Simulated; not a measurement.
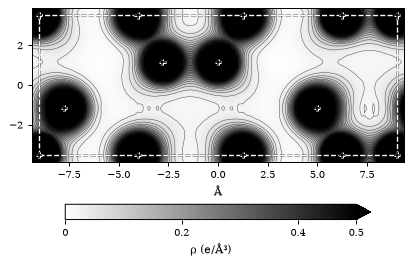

The valence electron density on a plane through atoms (crosses mark nuclei in the plane).

All numbers below come from an electronic-structure code, Kohn-Sham DFT of a periodic cell, PBEsol, built-in PAW.

Candidates:
A. CoSi, a = 4.39 Å, b = 4.39 Å, c = 4.39 Å, α = 90.00°, β = 90.00°, γ = 90.00°. Space group P2₁3; the program warned that a starting moment wasn't kept; spin-polarised, but the moments vanished.
B. SiMo$_{3}$, a = 4.92 Å, b = 4.92 Å, c = 4.92 Å, α = 90.00°, β = 90.00°, γ = 90.00°. Space group Pm-3n; computed pressure about −9 GPa in this cell.
C. InSe, a = 4.05 Å, b = 4.05 Å, c = 18.05 Å, α = 90.00°, β = 90.00°, γ = 120.00°. Space group P-6m2; a structure from a database of computed crystals, not necessarily the ambient phase.

Question: Which candidate gave the map?

Answer: Candidate C: InSe on the (110) plane of the conventional cell, which holds In and Se. In–Se (2.65 Å): ρ is about 0.4 e/Å³ halfway. In–In (2.79 Å): ρ at the midpoint is about 0.34 e/Å³.

Run times: 3 timed runs behind this (inputs of 8 atoms) took 2.9 to 69 s of wall time each, on 4 threads of various AMD EPYC and Intel Xeon processors. The hosts were shared, so the times are rough. The program was a development build.
